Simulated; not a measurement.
# AlCu3: a changed input and its effect

System: AlCu3 (Fm-3m, 4 atoms in the cell).
Method of run 1: DFT PBE, scalar-relativistic, plane waves, PAW, no spin polarisation.

The structure derives from a Materials Project entry. Text and figures count atoms from 1; the logs count them from 0 in places.

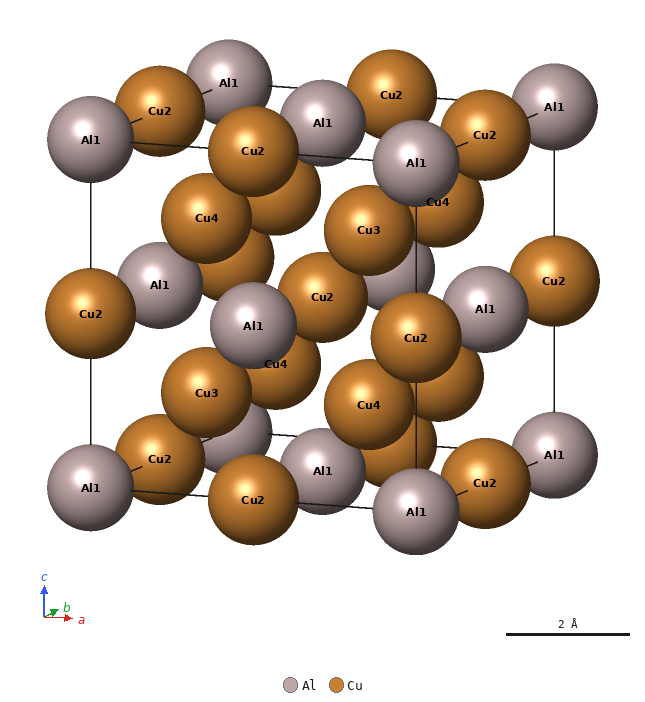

**Figure 1.** The structure as given in the input (spheres-only view of the cell 4 times as large as that of the calculation, set on its symmetry axes, seen slightly off an axis; atoms are numbered from 1 in the order of the input).

## Input, run 1
```yaml
crystal:
  lattice:
    - [0.0, 2.8964151, 2.8964151]
    - [2.8964151, 0.0, 2.8964151]
    - [2.8964151, 2.8964151, 0.0]
  atoms:
    - { symbol: Al, position: [0.0, 0.0, 0.0] }
    - { symbol: Cu, position: [0.5, 0.5, 0.5] }
    - { symbol: Cu, position: [0.25, 0.25, 0.25] }
    - { symbol: Cu, position: [0.75, 0.75, 0.75] }
basis:
  ecutwfc: 420
kpoints:
  mp_grid: { grid: [12, 12, 12] }
hamiltonian:
  xc: pbe
scf:
  occupations: { method: gaussian, width: 0.1 }
output:
  forces: true
  stress: true
  eigenvalues: true
```

Hardware: 1 thread of an x86-64 CPU, shared host.

## Output, shortened to warnings, some set-up lines, iterations and results (run 1)
```
Basis set: ecut = 420 eV, 941 PW (Γ), exchange–correlation on 60×60×60 points (8 copies of the dense FFT grid, shifted against one another)
Symmetry: 48 space group operations
k-points: 72 of 1728
Initial density: superposition of atomic densities (neutral atoms: chi_scale 0, normalization atom), corrected by the library's trained network
[...]
SCF iter   1: F=—  HF=-20413.684788 eV  |F-HF|=—  |Δ(HF+E_count)|=         —  Δρ=4.12e-3  dr2=6.23e-3  ethr=1.77e-3  ⟨swp⟩=5.2  Hψ=8943  notcnv=0  defer=6
SCF iter   2: F=—  HF=-20413.684079 eV  |F-HF|=—  |Δ(HF+E_count)|=   7.09e-4  Δρ=8.62e-4  dr2=4.24e-4  ethr=1.04e-5  ⟨swp⟩=2.0  Hψ=4301  notcnv=0  defer=9
SCF iter   3: F=—  HF=-20413.684019 eV  |F-HF|=—  |Δ(HF+E_count)|=   5.93e-5  Δρ=6.97e-4  dr2=2.99e-4  ethr=7.07e-7  ⟨swp⟩=2.5  Hψ=3946  notcnv=0  defer=9
SCF iter   4: F=—  HF=-20413.683972 eV  |F-HF|=—  |Δ(HF+E_count)|=   4.73e-5  Δρ=1.59e-4  dr2=1.16e-5  ethr=4.98e-7  ⟨swp⟩=2.1  Hψ=3185  notcnv=0  defer=9
SCF iter   5: F=—  HF=-20413.683967 eV  |F-HF|=—  |Δ(HF+E_count)|=   4.91e-6  Δρ=7.61e-5  dr2=1.91e-6  ethr=1.93e-8  ⟨swp⟩=2.0  Hψ=4494  notcnv=0  defer=9
SCF iter   6: F=—  HF=-20413.683967 eV  |F-HF|=—  |Δ(HF+E_count)|=   1.46e-7  Δρ=3.05e-5  dr2=3.44e-7  ethr=3.18e-9  ⟨swp⟩=2.0  Hψ=3698  notcnv=0  defer=9
SCF iter   7: F=-20413.683967 eV  HF=-20413.683967 eV  |F-HF|=3.73e-8  |Δ(HF+E_count)|=   5.46e-8  Δρ=8.32e-6  dr2=5.62e-8  ethr=1.67e-10  ⟨swp⟩=7.1  Hψ=11314  notcnv=0
SCF 1 converged in 7 iterations: F = -20413.683967 eV  dr2 = 5.62e-8
SCF converged after 7 iterations
Free energy (F): -20413.683967 eV
Harris-Foulkes:  -20413.683967 eV  (|F-HF|=3.73e-8)
Internal energy: -20413.679019 eV  (E = F + TS)
E sigma→0 (E₀):  -20413.681493 eV
Entropy (-TS):   -0.004947 eV (-1.237 meV/atom)
Fermi energy:    15.249654 eV
--- Per-component energies (eV) ---
  E_band       = -1161.329851
  E_kinetic    = 925.176261
  E_local      = -13929.365646  (includes V_loc(G=0)·N_el)
  E_nonlocal   = 1176.027927
  E_hartree    = 6199.629906
  E_xc         = -310.568163
  E_vxc        = -378.599361  (∫ρ·V_xc dr)
  E_paw        = -5453.069658  (= ΣΔE_a)
  E_vpaw       = -1353.821816  (= ΣTr[D̂ρ^β])
  E_aug_tail   = 0.000957  (compensation charges beyond the density's cutoff)
  E_ewald      = -9021.510605
  E_smearing   = -0.004947  (= −TS)
  E_closure    = 0.000000  (closes the sum)
  Σ components = -20413.683967   (vs F -20413.683967, Δ=0.00e0)
--- Forces (eV/Å), atoms counted from 1 ---
  atom   1  Al    -0.00000000     0.00000000     0.00000000
  atom   2  Cu     0.00000000    -0.00000000     0.00000000
  atom   3  Cu    -0.00000000     0.00000000     0.00000000
  atom   4  Cu    -0.00000000     0.00000000    -0.00000000
  max |Σ_I F_I| component: 2.78e-17 eV/Å
--- Stress (GPa, compression-positive) ---
        4.525485      -0.000000       0.000000
       -0.000000       4.525485       0.000000
        0.000000       0.000000       4.525485
  P = ⅓ Tr σ = 4.5255 GPa (45.255 kbar)
```

The input of run 2 differs as follows (lines with − go, lines with + come):
```diff
-    - [0.0, 2.8964151, 2.8964151]
-    - [2.8964151, 0.0, 2.8964151]
-    - [2.8964151, 2.8964151, 0.0]
+    - [0.0, 2.9907375388, 2.9907375388]
+    - [2.9907375388, 0.0, 2.9907375388]
+    - [2.9907375388, 2.9907375388, 0.0]
-  xc: pbe
+  xc: pbesol
```

What does this change do to the results?

The total energies belong to different methods, so their difference says nothing on which is more stable or more accurate. The pressure goes from 4.53 to −12.82 GPa. The volume per atom goes from 12.15 to 13.38 Å³. The functional changes from PBE to PBEsol. The SCF takes 8 iterations against 7. The plane waves at Γ go from 941 to 1037.

## Output, shortened to warnings, some set-up lines, iterations and results (run 2)
```
Basis set: ecut = 420 eV, 1037 PW (Γ), exchange–correlation on 60×60×60 points (8 copies of the dense FFT grid, shifted against one another)
Symmetry: 48 space group operations
k-points: 72 of 1728
Initial density: superposition of atomic densities (neutral atoms: chi_scale 0, normalization atom), corrected by the library's trained network
[...]
SCF iter   1: F=—  HF=-20291.347242 eV  |F-HF|=—  |Δ(HF+E_count)|=         —  Δρ=1.31e-2  dr2=4.65e-2  ethr=1.77e-3  ⟨swp⟩=5.2  Hψ=9063  notcnv=0  defer=4
SCF iter   2: F=—  HF=-20291.336759 eV  |F-HF|=—  |Δ(HF+E_count)|=   1.05e-2  Δρ=1.11e-3  dr2=1.02e-3  ethr=7.76e-5  ⟨swp⟩=2.0  Hψ=4647  notcnv=0  defer=78
SCF iter   3: F=—  HF=-20291.336259 eV  |F-HF|=—  |Δ(HF+E_count)|=   4.99e-4  Δρ=1.36e-3  dr2=8.30e-4  ethr=1.70e-6  ⟨swp⟩=2.0  Hψ=3705  notcnv=0  defer=78
SCF iter   4: F=—  HF=-20291.335998 eV  |F-HF|=—  |Δ(HF+E_count)|=   2.61e-4  Δρ=3.49e-4  dr2=9.76e-5  ethr=1.38e-6  ⟨swp⟩=2.3  Hψ=3602  notcnv=0  defer=78
SCF iter   5: F=—  HF=-20291.335985 eV  |F-HF|=—  |Δ(HF+E_count)|=   1.29e-5  Δρ=1.99e-4  dr2=2.67e-5  ethr=1.63e-7  ⟨swp⟩=2.0  Hψ=3769  notcnv=0  defer=78
SCF iter   6: F=—  HF=-20291.335978 eV  |F-HF|=—  |Δ(HF+E_count)|=   7.09e-6  Δρ=8.03e-5  dr2=2.57e-6  ethr=4.45e-8  ⟨swp⟩=2.0  Hψ=3610  notcnv=0  defer=78
SCF iter   7: F=—  HF=-20291.335978 eV  |F-HF|=—  |Δ(HF+E_count)|=   2.32e-7  Δρ=1.43e-5  dr2=1.08e-7  ethr=4.29e-9  ⟨swp⟩=2.0  Hψ=3758  notcnv=0  defer=78
SCF iter   8: F=-20291.335978 eV  HF=-20291.335978 eV  |F-HF|=6.87e-9  |Δ(HF+E_count)|=   2.58e-8  Δρ=4.29e-6  dr2=1.09e-8  ethr=1.67e-10  ⟨swp⟩=7.3  Hψ=9795  notcnv=0
SCF 1 converged in 8 iterations: F = -20291.335978 eV  dr2 = 1.09e-8
SCF converged after 8 iterations
Free energy (F): -20291.335978 eV
Harris-Foulkes:  -20291.335978 eV  (|F-HF|=6.87e-9)
Internal energy: -20291.330823 eV  (E = F + TS)
E sigma→0 (E₀):  -20291.333401 eV
Entropy (-TS):   -0.005155 eV (-1.289 meV/atom)
Fermi energy:    13.327436 eV
--- Per-component energies (eV) ---
  E_band       = -1254.248991
  E_kinetic    = 920.487156
  E_local      = -14409.726388  (includes V_loc(G=0)·N_el)
  E_nonlocal   = 1185.561265
  E_hartree    = 6389.058518
  E_xc         = -304.995795
  E_vxc        = -373.385784  (∫ρ·V_xc dr)
  E_paw        = -5335.365546  (= ΣΔE_a)
  E_vpaw       = -1355.305726  (= ΣTr[D̂ρ^β])
  E_aug_tail   = 0.000741  (compensation charges beyond the density's cutoff)
  E_ewald      = -8736.988519
  E_core_change = 0.637746  (= ΣΔE_core)
  E_smearing   = -0.005155  (= −TS)
  E_closure    = -0.000000  (closes the sum)
  Σ components = -20291.335978   (vs F -20291.335978, Δ=0.00e0)
--- Forces (eV/Å), atoms counted from 1 ---
  atom   1  Al    -0.00000000    -0.00000000     0.00000000
  atom   2  Cu     0.00000000    -0.00000000    -0.00000000
  atom   3  Cu     0.00000000    -0.00000000     0.00000000
  atom   4  Cu    -0.00000000     0.00000000     0.00000000
  max |Σ_I F_I| component: 9.25e-18 eV/Å
--- Stress (GPa, compression-positive) ---
      -12.822004       0.000000      -0.000000
        0.000000     -12.822004       0.000000
       -0.000000       0.000000     -12.822004
  P = ⅓ Tr σ = -12.8220 GPa (-128.220 kbar)
```

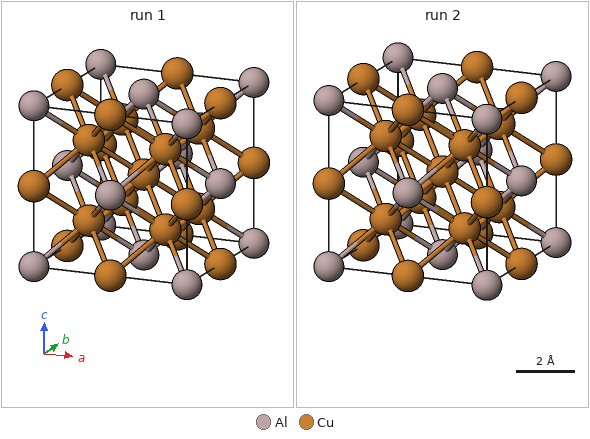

**Figure 2.** The two input geometries at one scale (ball-and-stick view of the cell 4 times as large as that of the calculation, set on its symmetry axes, seen slightly off an axis). The atoms keep their places relative to the cell (all moves are under 0.005 Å). The volume changes by +10.1 %, with a = b = c 5.793 → 5.981 Å (+3.3 %). Among the contacts that change: Al–Cu 2.508 → 2.590 Å, Cu–Cu 2.508 → 2.590 Å.

## The two runs side by side

| quantity | run 1 | run 2 |
| --- | --- | --- |
| outcome | converged | converged |
| free energy per atom (eV) | −5103.4210 | −5072.8340 |
| energy per atom, smearing taken to zero (eV) | −5103.4204 | −5072.8334 |
| gap on the mesh (eV) | 0.00 | 0.00 |
| pressure (GPa) | 4.53 | −12.82 |
| volume per atom (Å³) | 12.15 | 13.38 |
| largest force (eV/Å) | 0.000 | 0.000 |
| SCF iterations | 7 | 8 |
| irreducible k-points | 72 | 72 |
| plane waves at Γ | 941 | 1037 |
| wall time (shared host) | 3.3 s | 4.4 s |

For run 2: The cell is under a tension of 12.8 GPa at this level, so it is not at its volume of zero pressure.
